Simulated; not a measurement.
A periodic structure is given below.

```cif
data_structure
_symmetry_space_group_name_H-M 'P 1'
_symmetry_Int_Tables_number 1
_cell_length_a 3.1458
_cell_length_b 3.1458
_cell_length_c 16.9534
_cell_angle_alpha 90.000
_cell_angle_beta 90.000
_cell_angle_gamma 120.000
_cell_volume 145.29
loop_
_atom_site_label
_atom_site_type_symbol
_atom_site_symmetry_multiplicity
_atom_site_Wyckoff_symbol
_atom_site_fract_x
_atom_site_fract_y
_atom_site_fract_z
_atom_site_occupancy
W1 W 1 a 0.33500 0.68141 0.50463 1
S1 S 1 a 0.67828 0.33147 0.40612 1
S2 S 1 a 0.65338 0.32046 0.59388 1
```

### Give a crystallographic description of this input.

It has the composition WS2. In the cell are 1 W, 2 S, which makes 1 formula unit. Each W has six S in a distorted trigonal prismatic arrangement at 2.31 to 2.52 Å. Each S has three W in a trigonal pyramidal arrangement at 2.31 to 2.52 Å. Some metal-metal contacts may not be counted. The contacts within bonding distance build WS2 layers parallel to (001).

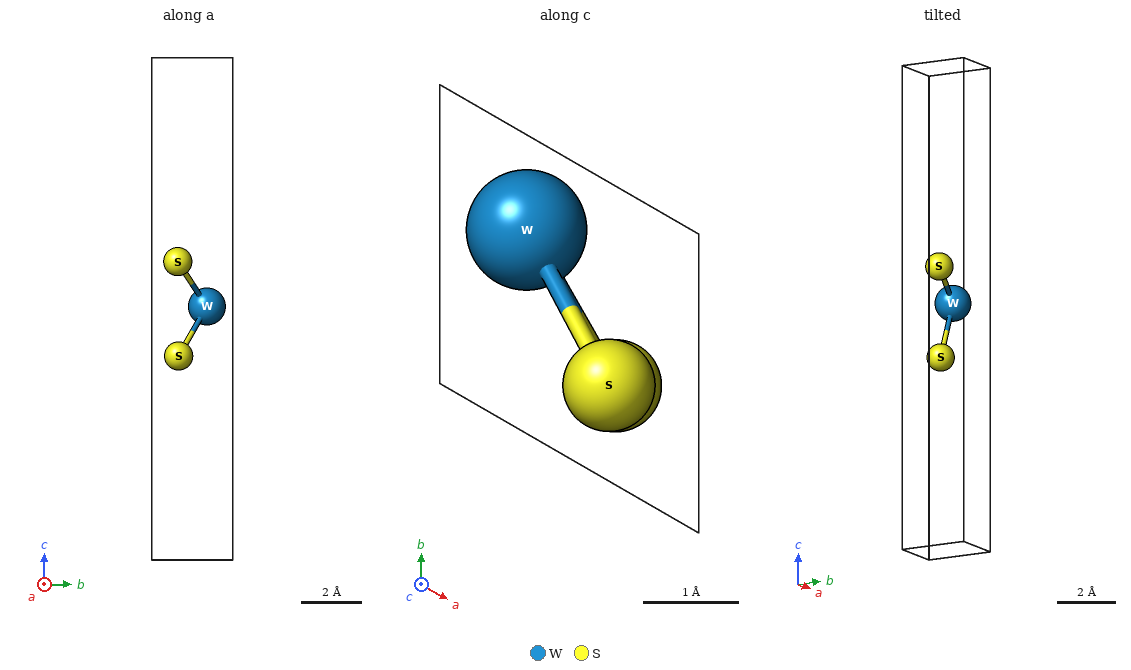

The crystal in a ball-and-stick representation, seen along the a axis, along the c axis and slightly off an axis. The simulation cell is drawn as a box. Colours: tungsten blue, sulfur yellow.

Origin of the cell: a structure listed in the Materials Project. The cell was then strained or its atoms displaced on purpose. It went into a calculation with the program.

At this level of theory the cell isn't at rest (force components up to 2.5 eV/Å), so its distances can differ from those at equilibrium, the more so the softer the solid.

The PBEsol single point behind this (3 atoms in its input) took 25 s on 2 threads of Arm Neoverse V1, with a peak memory of 0.6 GiB. The command was `dft run input.yaml --threads 2 --pin off --max-ram 5120MiB --backend cpu --events-out ev --progress --plain --runs-dir out`. The host was shared, so the time is rough. The program was a development build.
